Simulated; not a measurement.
**Run report: SnP, geometry relaxation**

The run: geometry relaxation of SnP (I4mm, 2 atoms in the cell). Method and program: DFT PBEsol, scalar-relativistic, plane waves, PAW, no spin polarisation.

The structure derives from an entry of the Crystallography Open Database. Figures and captions count atoms from 1; the log counts them from 0 in places.

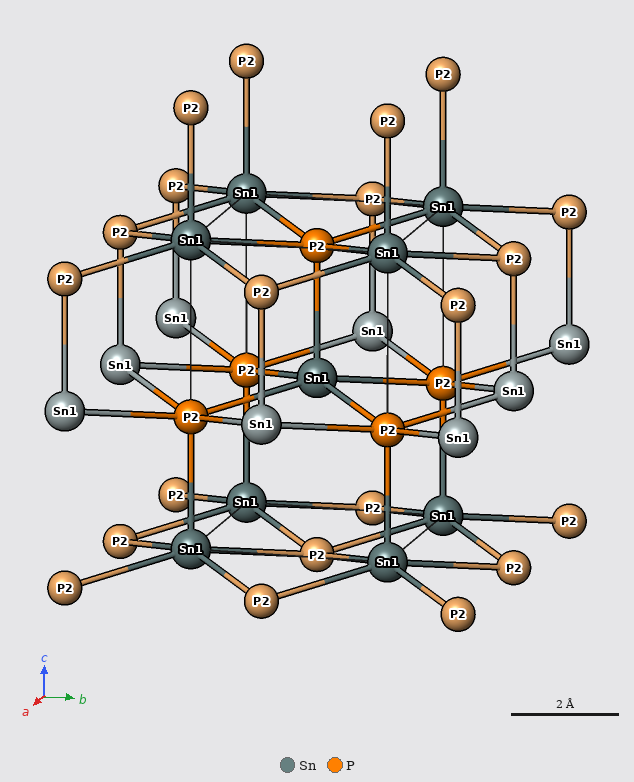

The structure as given in the input (ball-and-stick view of the cell 2 times as large as that of the calculation, set on its symmetry axes, seen slightly off an axis; neighbours outside the cell are drawn fainter; atoms are numbered from 1 in the order of the input).

**The input**
```yaml
crystal:
  lattice:
    - [-1.915500487, 1.915500487, 2.9815007581]
    - [1.915500487, -1.915500487, 2.9815007581]
    - [1.915500487, 1.915500487, -2.9815007581]
  atoms:
    - { symbol: Sn, position: [0.0, 0.0, 0.0] }
    - { symbol: P, position: [0.428, 0.428, 0.0] }
basis:
  ecutwfc: 420
  ecutrho_ratio: 4
kpoints:
  mp_grid: { grid: [12, 12, 12] }
hamiltonian:
  xc: pbesol
scf:
  occupations: { method: gaussian, width: 0.05 }
output:
  forces: true
  stress: true
  eigenvalues: true
relax:
  f_tol: 0.02
  max_steps: 40
  cell: { stress_tol: 0.2, fix: [volume] }
```

Hardware: 4 threads of Intel Xeon (Granite Rapids), 32 GiB of memory available, shared host.

Command:
```bash
dft run input.yaml --threads 4 --pin off --max-ram 9216MiB --backend cpu --events-out ev --progress --plain --runs-dir out
```

**What the program printed**
```
Engine: dft, x86_64-unknown-linux-gnu
Pseudopotentials: kind: paw
Pseudopotential: Sn, paw, valence charge 14, recommended cutoff 420 eV (normal), Sn.paw
Pseudopotential: P, paw, valence charge 5, recommended cutoff 420 eV (normal), P.paw
Functional definition: PBEsol
  exchange = pbesol_x
  correlation = pbesol_c
Crystal: 2 atoms, lattice volume = 43.758 Å³
Basis set: ecut = 420 eV, 869 PW (Γ), exchange–correlation on 54×54×54 points (8 copies of the dense FFT grid, shifted against one another)
Bands: 14, of which v1, the nominal top of the filled ones, is band 10 counted from 1 (9 counted from 0)
Symmetry: 8 space group operations
Space group: I4mm (ITA 107), of the structure as read, at distance tolerance 3.5e-5 Å
k-points: 163 of 1728 (time reversal used)
Non-local potential: Sn, projectors of the file, l = 0: 2, l = 1: 2, l = 2: 2, l = 3: 2
Non-local potential: P, projectors of the file, l = 0: 2, l = 1: 2, l = 2: 2
PAW form: soft (Blöchl's): semilocal exchange-correlation on the pseudo side does not see the compensation charge
PAW frozen core: Sn, regenerated for the run's functional, and the local potential with it (the file was generated under x = pbe(κ = 0.804, μ = 0.2195149727645171), c = pbe(β = 0.06672455060314922))
PAW frozen core: P, regenerated for the run's functional, and the local potential with it (the file was generated under x = pbe(κ = 0.804, μ = 0.2195149727645171), c = pbe(β = 0.06672455060314922))
PAW one-centre angular grid: Sn, 590 points (default); XC on 64 Gauss nodes
PAW one-centre angular grid: P, 110 points (default); XC on 64 Gauss nodes
Initial density: superposition of atomic densities (neutral atoms: chi_scale 0, normalization atom), corrected by the library's trained network
Initial wavefunctions: pseudopotential atomic-orbital guess
Functional: x = pbesol(κ = 0.804, μ = 0.12345679012345678), c = pbesol(β = 0.046)
SCF iter   1: F=—  HF=-6689.931523 eV  |F-HF|=—  |Δ(HF+E_count)|=         —  Δρ=4.64e-3  dr2=1.58e-2  ethr=1.77e-3  ⟨swp⟩=6.4  Hψ=14672  notcnv=0
preconditioner: auto → Kerker (q_TF=auto, 2.374 Å⁻¹)  [metal: Δε(μ)=0.037 eV  Ē_g=18.338 eV  σ=0.050 eV  W_gap=0.38  n_scr=14 (ndim 8)  ℏωp=24.5 eV  f_vac=0.000  D(μ)=0.65/eV (n_scr^D=0)]
SCF iter   2: F=—  HF=-6689.926589 eV  |F-HF|=—  |Δ(HF+E_count)|=   4.93e-3  Δρ=2.63e-3  dr2=4.71e-3  ethr=8.33e-5  ⟨swp⟩=2.0  Hψ=4061  notcnv=0  defer=12
SCF iter   3: F=—  HF=-6689.925193 eV  |F-HF|=—  |Δ(HF+E_count)|=   1.40e-3  Δρ=7.56e-4  dr2=1.47e-4  ethr=2.48e-5  ⟨swp⟩=3.0  Hψ=3888  notcnv=0  defer=12
SCF iter   4: F=—  HF=-6689.925117 eV  |F-HF|=—  |Δ(HF+E_count)|=   7.61e-5  Δρ=3.19e-4  dr2=3.14e-5  ethr=7.74e-7  ⟨swp⟩=2.1  Hψ=3611  notcnv=0  defer=12
SCF iter   5: F=—  HF=-6689.925120 eV  |F-HF|=—  |Δ(HF+E_count)|=   2.68e-6  Δρ=1.00e-4  dr2=4.06e-6  ethr=1.65e-7  ⟨swp⟩=2.0  Hψ=3535  notcnv=0  defer=12
SCF iter   6: F=—  HF=-6689.925119 eV  |F-HF|=—  |Δ(HF+E_count)|=   1.05e-6  Δρ=2.39e-5  dr2=3.10e-7  ethr=2.14e-8  ⟨swp⟩=2.1  Hψ=3727  notcnv=0  defer=12
SCF iter   7: F=-6689.925119 eV  HF=-6689.925119 eV  |F-HF|=4.68e-9  |Δ(HF+E_count)|=   3.25e-8  Δρ=3.94e-6  dr2=7.79e-9  ethr=5.26e-10  ⟨swp⟩=7.9  Hψ=11650  notcnv=0
SCF 1 converged in 7 iterations: F = -6689.925119 eV  dr2 = 7.79e-9
  greatest PAW one-centre occupation: 0.992 electrons in one spin orbital (limit 2), on the Sn atom at site 0 (counted from 0), in its partial waves of l = 2
relax step   1: F+E_penalty+E_count = -6689.92511896 eV  Δ(F+E_penalty+E_count) = +0.000e0 eV  max|allowed force component| = 3.639e-1 eV/Å  Δτ_max = 0.0000 Å  P = -0.089 GPa  Ω = 43.758 Å³  fix = [volume]  reactions: volume -0.089 GPa  (7 SCF iters, dr2 threshold 1.00e-7 eV, accepted)
Initial density: handed on by an earlier stage of this run
Initial wavefunctions: those handed on with the density
iter 1 solved again at ethr=6.30e-6 eV; its pass at ethr=3.10e-3 eV (dr2=1.20e-3 eV) is discarded
SCF iter   1: F=—  HF=-6689.936164 eV  |F-HF|=—  |Δ(HF+E_count)|=         —  Δρ=1.94e-3  dr2=1.26e-3  ethr=6.30e-6  ⟨swp⟩=3.4  Hψ=18285  notcnv=0
preconditioner: auto → Kerker (q_TF=auto, 2.374 Å⁻¹)  [metal: Δε(μ)=0.029 eV  Ē_g=18.324 eV  σ=0.050 eV  W_gap=0.31  n_scr=14 (ndim 8)  ℏωp=24.5 eV  f_vac=0.000  D(μ)=0.76/eV (n_scr^D=0)]
SCF iter   2: F=—  HF=-6689.935969 eV  |F-HF|=—  |Δ(HF+E_count)|=   1.94e-4  Δρ=1.16e-3  dr2=5.23e-4  ethr=6.30e-6  ⟨swp⟩=1.1  Hψ=2295  notcnv=0
SCF iter   3: F=—  HF=-6689.935840 eV  |F-HF|=—  |Δ(HF+E_count)|=   1.29e-4  Δρ=1.37e-4  dr2=1.06e-5  ethr=2.75e-6  ⟨swp⟩=1.8  Hψ=2640  notcnv=0
SCF iter   4: F=—  HF=-6689.935839 eV  |F-HF|=—  |Δ(HF+E_count)|=   1.10e-6  Δρ=6.31e-5  dr2=1.75e-6  ethr=5.59e-8  ⟨swp⟩=2.7  Hψ=3875  notcnv=0
SCF iter   5: F=-6689.935840 eV  HF=-6689.935840 eV  |F-HF|=1.41e-8  |Δ(HF+E_count)|=   2.38e-7  Δρ=1.14e-5  dr2=6.05e-8  ethr=1.05e-9  ⟨swp⟩=5.0  Hψ=12232  notcnv=0
SCF 2 converged in 5 iterations: F = -6689.935840 eV  dr2 = 6.05e-8
relax step   2: F+E_penalty+E_count = -6689.93583952 eV  Δ(F+E_penalty+E_count) = -1.072e-2 eV  max|allowed force component| = 1.576e-2 eV/Å  Δτ_max = 0.0306 Å  P = -0.694 GPa  Ω = 43.758 Å³  fix = [volume]  reactions: volume -0.694 GPa  (5 SCF iters, dr2 threshold 2.00e-7 eV, accepted)
iter 1 solved again at ethr=6.02e-8 eV; its pass at ethr=3.10e-3 eV (dr2=1.14e-5 eV) is discarded
SCF iter   1: F=—  HF=-6689.936017 eV  |F-HF|=—  |Δ(HF+E_count)|=         —  Δρ=2.03e-4  dr2=2.21e-5  ethr=6.02e-8  ⟨swp⟩=3.2  Hψ=16877  notcnv=0
eigensolver tolerance schedule calibrated: the retry pair's looser diagonalisation under-reported the residual by θ = 0.48 (0.10/decade); ethr = c·dr2/N_el runs at the constant in force after the calibration composes with the one it found (an armed cap, an earlier calibration), c = 9.5e-2
preconditioner: auto → Kerker (q_TF=auto, 2.374 Å⁻¹)  [metal: Δε(μ)=0.006 eV  Ē_g=18.329 eV  σ=0.050 eV  W_gap=0.07  n_scr=14 (ndim 8)  ℏωp=24.5 eV  f_vac=0.000  D(μ)=0.74/eV (n_scr^D=0)]
SCF iter   2: F=—  HF=-6689.936012 eV  |F-HF|=—  |Δ(HF+E_count)|=   4.55e-6  Δρ=1.29e-4  dr2=9.85e-6  ethr=6.02e-8  ⟨swp⟩=1.0  Hψ=2285  notcnv=0
SCF iter   3: F=-6689.936008 eV  HF=-6689.936008 eV  |F-HF|=2.29e-8  |Δ(HF+E_count)|=   3.58e-6  Δρ=1.98e-5  dr2=1.72e-7  ethr=1.00e-9  ⟨swp⟩=6.3  Hψ=12981  notcnv=0
SCF 3 converged in 3 iterations: F = -6689.936008 eV  dr2 = 1.72e-7
relax step   3: F+E_penalty+E_count = -6689.93600844 eV  Δ(F+E_penalty+E_count) = -1.689e-4 eV  max|allowed force component| = 2.124e-3 eV/Å  Δτ_max = 0.0019 Å  P = -0.762 GPa  Ω = 43.758 Å³  energy of the carried Pulay correction = +5.798e-17 eV  fix = [volume]  reactions: volume -0.762 GPa  (3 SCF iters, dr2 threshold 2.00e-7 eV, accepted)
Initial wavefunctions: pseudopotential atomic-orbital guess (no wavefunctions were taken with the density)
iter 1 solved again at ethr=5.01e-7 eV; its pass at ethr=3.10e-3 eV (dr2=9.53e-5 eV) is discarded
SCF iter   1: F=—  HF=-6689.936009 eV  |F-HF|=—  |Δ(HF+E_count)|=         —  Δρ=2.01e-5  dr2=1.78e-7  ethr=5.01e-7  ⟨swp⟩=3.3  Hψ=20884  notcnv=0
preconditioner: auto → Kerker (q_TF=auto, 2.374 Å⁻¹)  [metal: Δε(μ)=0.006 eV  Ē_g=18.330 eV  σ=0.050 eV  W_gap=0.07  n_scr=14 (ndim 8)  ℏωp=24.5 eV  f_vac=0.000  D(μ)=0.75/eV (n_scr^D=0)]
SCF iter   2: F=—  HF=-6689.936009 eV  |F-HF|=—  |Δ(HF+E_count)|=   3.66e-8  Δρ=1.29e-5  dr2=8.17e-8  ethr=9.36e-10  ⟨swp⟩=2.7  Hψ=3939  notcnv=0
SCF iter   3: F=—  HF=-6689.936009 eV  |F-HF|=—  |Δ(HF+E_count)|=  2.57e-10  Δρ=4.03e-6  dr2=8.78e-9  ethr=4.30e-10  ⟨swp⟩=2.3  Hψ=3840  notcnv=0
SCF iter   4: F=—  HF=-6689.936009 eV  |F-HF|=—  |Δ(HF+E_count)|=   3.17e-9  Δρ=1.69e-6  dr2=1.04e-9  ethr=4.62e-11  ⟨swp⟩=2.2  Hψ=3613  notcnv=0
SCF iter   5: F=-6689.936009 eV  HF=-6689.936009 eV  |F-HF|=8.28e-11  |Δ(HF+E_count)|=  3.15e-10  Δρ=4.66e-7  dr2=5.45e-11  ethr=1.68e-12  ⟨swp⟩=6.9  Hψ=10944  notcnv=0
SCF 4 converged in 5 iterations: F = -6689.936009 eV  dr2 = 5.45e-11
relax step   4: F+E_penalty+E_count = -6689.93600887 eV  Δ(F+E_penalty+E_count) = -4.336e-7 eV  max|allowed force component| = 2.104e-3 eV/Å  Δτ_max = 0.0000 Å  P = -0.764 GPa  Ω = 43.758 Å³  fix = [volume]  reactions: volume -0.764 GPa  stress off target by 4.78e-2 GPa on what of the cell is left free  SCF on the basis re-selected at this cell (its energy is not comparable with the rows above)  (5 SCF iters)
```

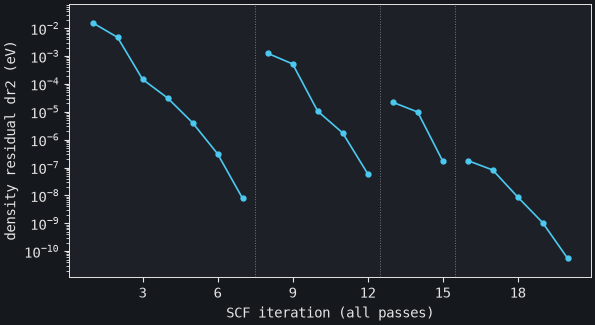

Convergence of the self-consistent field: density residual dr2 against the SCF iteration. The dotted lines part the SCF passes of the relaxation: geometry steps, rejected trials and re-solves on a re-selected basis. The passes take 7, 5, 3 and 5 iterations.

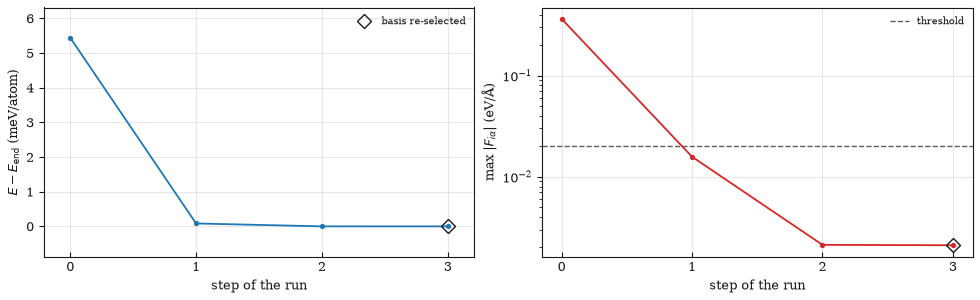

Progress of the relaxation, step by step (the first geometry is step 0 here and step 1 in the log).

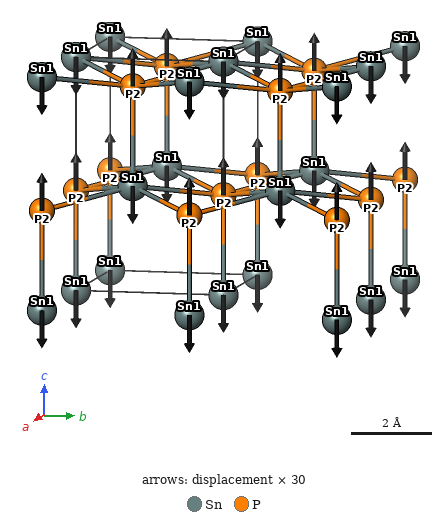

The starting structure with the displacements as black arrows, magnified 30 times (ball-and-stick view of the cell 2 times as large as that of the calculation, set on its symmetry axes, repeated 2 × 2 × 1, seen slightly off an axis). The energy falls by 5.4 meV per atom in 2 geometry steps. Largest force component: 0.36 eV/Å at the start, 0.0021 eV/Å at the end. The pressure goes from −0.09 to −0.76 GPa. The largest moves relative to the cell, 0.032 Å, are those of Sn1 and P2. Largest moves by element: Sn 0.032 Å, P 0.032 Å. The drawn cell changes at constant volume: a = b 3.831 → 3.832 Å (0.0 %), c 5.963 → 5.960 Å (0.0 %). Distances before and after: Sn1–P2 2.552 → 2.616 Å. Among the angles that change: P2–Sn1–P2 162.0° → 164.7°, Sn1–P2–Sn1 162.0° → 164.7°. The space group stays I4mm (No. 107). A last SCF at the same geometry on a re-selected plane-wave basis shifts the energy by next to nothing (0.0 meV per atom). (Atoms are counted from 1 in the order of the input.)

```
basis re-selected at this cell: Δ(F+E_penalty+E_count) = -4.336e-7 eV, ΔP = -0.001 GPa vs the last step (what re-selecting the basis moved, of the pressure what is left beyond the Pulay correction that the steps carried, after the strain that the cell walked since its last selection, with what the two solves' SCF thresholds leave and, on support functions, any second-order correction that the steps lacked; it is no measure of the basis error at this ecutwfc). This SCF's stress stands 4.78e-2 GPa from its target on what of the cell is left free (relax.cell.stress_tol is 2.00e-1 GPa) and its largest allowed force component is 2.10e-3 eV/Å (relax.f_tol is 2.00e-2 eV/Å): within both
SCF converged after 5 iterations
Free energy (F): -6689.936009 eV
Harris-Foulkes:  -6689.936009 eV  (|F-HF|=8.28e-11)
Internal energy: -6689.935076 eV  (E = F + TS)
E sigma→0 (E₀):  -6689.935542 eV
Entropy (-TS):   -0.000933 eV (-0.466 meV/atom)
Fermi energy:    9.877599 eV
--- Per-component energies (eV) ---
  E_band       = -75.231937
  E_kinetic    = 256.859604
  E_local      = -978.873466  (includes V_loc(G=0)·N_el)
  E_nonlocal   = 3.850693
  E_hartree    = 582.009696
  E_xc         = -440.122487
  E_vxc        = -157.534750  (∫ρ·V_xc dr)
  E_paw        = -4620.036466  (= ΣΔE_a)
  E_vpaw       = -363.553132  (= ΣTr[D̂ρ^β])
  E_aug_tail   = 0.000002  (compensation charges beyond the density's cutoff)
  E_ewald      = -1493.953588
  E_core_change = 0.330936  (= ΣΔE_core)
  E_smearing   = -0.000933  (= −TS)
  E_closure    = -0.000000  (closes the sum)
  Σ components = -6689.936009   (vs F -6689.936009, Δ=0.00e0)
--- Forces (eV/Å), atoms counted from 1 ---
  atom   1  Sn    -0.00000000     0.00000000    -0.00210361
  atom   2  P      0.00000000     0.00000000     0.00210368
  max |Σ_I F_I| component: 7.55e-8 eV/Å
--- Stress (GPa, compression-positive) ---
       -0.739614       0.000000      -0.000000
        0.000000      -0.739614       0.000000
       -0.000000      -0.000000      -0.811364
  P = ⅓ Tr σ = -0.7635 GPa (-7.635 kbar)
--- Band table (eV; the first three rows and the last of 163) ---
  k-point 0: bands = ["-11.5637", "-11.5572", "-11.5505", "-11.5339", "-11.5339", "-3.2603", "8.0799", "8.4220", "8.4220", "8.9649", "14.0541", "14.7884", "14.7884", "15.1494"]
  k-point 1: bands = ["-11.5625", "-11.5531", "-11.5530", "-11.5353", "-11.5319", "-3.1326", "6.7956", "8.1782", "8.7397", "9.9302", "13.8064", "14.3480", "14.6271", "15.4998"]
  k-point 2: bands = ["-11.5656", "-11.5546", "-11.5420", "-11.5385", "-11.5263", "-2.7516", "5.6274", "7.6012", "8.1760", "11.2341", "12.8046", "13.5931", "14.2129", "16.0914"]
  k-point 162: bands = ["-11.6060", "-11.5701", "-11.5387", "-11.4982", "-11.4982", "-0.7839", "2.9431", "6.3280", "6.7014", "6.7014", "12.6226", "17.9284", "17.9284", "18.0131"]
--- Relaxed structure (3 steps of the walk, 3 accepted, 1 SCFs on fresh bases) ---
  F+E_penalty+E_count = -6689.93600887 eV   max|allowed force component| = 2.104e-3 eV/Å   (the final SCF, on the basis selected at the relaxed cell)
  cell:  # Å, volume = 43.7582 Å³
    - [-1.915953184813761, 1.915953184813761, 2.9800919977700393]
    - [1.915953184813761, -1.915953184813761, 2.9800919977700393]
    - [1.915953184813761, 1.915953184813761, -2.9800919977700393]
  atoms:
    - { symbol: Sn, position: [-0.005441079048901446, -0.005441079048901448, -1.644844051189215e-18] }
    - { symbol: P, position: [0.4334410790489014, 0.4334410790489014, 1.5967977194366152e-18] }
```

**Trajectory as extended XYZ (Å, eV, eV/Å), 4 frames, from step=1 to step=4**
```
2
Lattice="-1.9155 1.9155 2.9815 1.9155 -1.9155 2.9815 1.9155 1.9155 -2.9815" Properties=species:S:1:pos:R:3:forces:R:3 step=1 energy=-6689.92512 pressure_GPa=-0.09
Sn    0.0000    0.0000    0.0000    0.0000   0.0000  -0.3639
P     0.0000    0.0000    2.5522    0.0000   0.0000   0.3639
2
Lattice="-1.9135 1.9135 2.9878 1.9135 -1.9135 2.9878 1.9135 1.9135 -2.9878" Properties=species:S:1:pos:R:3:forces:R:3 step=2 energy=-6689.93584 pressure_GPa=-0.69
Sn    0.0000    0.0000   -0.0306    0.0000   0.0000   0.0158
P     0.0000    0.0000    2.5882    0.0000   0.0000  -0.0158
2
Lattice="-1.9160 1.9160 2.9801 1.9160 -1.9160 2.9801 1.9160 1.9160 -2.9801" Properties=species:S:1:pos:R:3:forces:R:3 step=3 energy=-6689.93601 pressure_GPa=-0.76
Sn    0.0000    0.0000   -0.0324    0.0000   0.0000  -0.0021
P     0.0000    0.0000    2.5834    0.0000   0.0000   0.0021
2
Lattice="-1.9160 1.9160 2.9801 1.9160 -1.9160 2.9801 1.9160 1.9160 -2.9801" Properties=species:S:1:pos:R:3:forces:R:3 step=4 energy=-6689.93601 pressure_GPa=-0.76
Sn    0.0000    0.0000   -0.0324    0.0000   0.0000  -0.0021
P     0.0000    0.0000    2.5834    0.0000   0.0000   0.0021
```

**Key numbers**

| quantity | value |
| --- | --- |
| outcome | converged |
| space group (tolerance 0.01 Å) | I4mm (107) |
| electrons treated | 19 |
| free energy | −6689.9360 eV |
| Fermi energy | 9.878 eV |
| gap on the k-point mesh | none (metallic) |
| pressure | −0.76 GPa |
| final volume | 43.76 Å³ |
| largest force (length of the vector) at the end | 0.002 eV/Å |
| final cell | a = 4.028 Å, b = 4.028 Å, c = 4.028 Å, α = 123.19°, β = 123.19°, γ = 84.56° |
| wall time | 5.7 s (CPU time 21 s) |
| peak memory | 0.52 GiB |
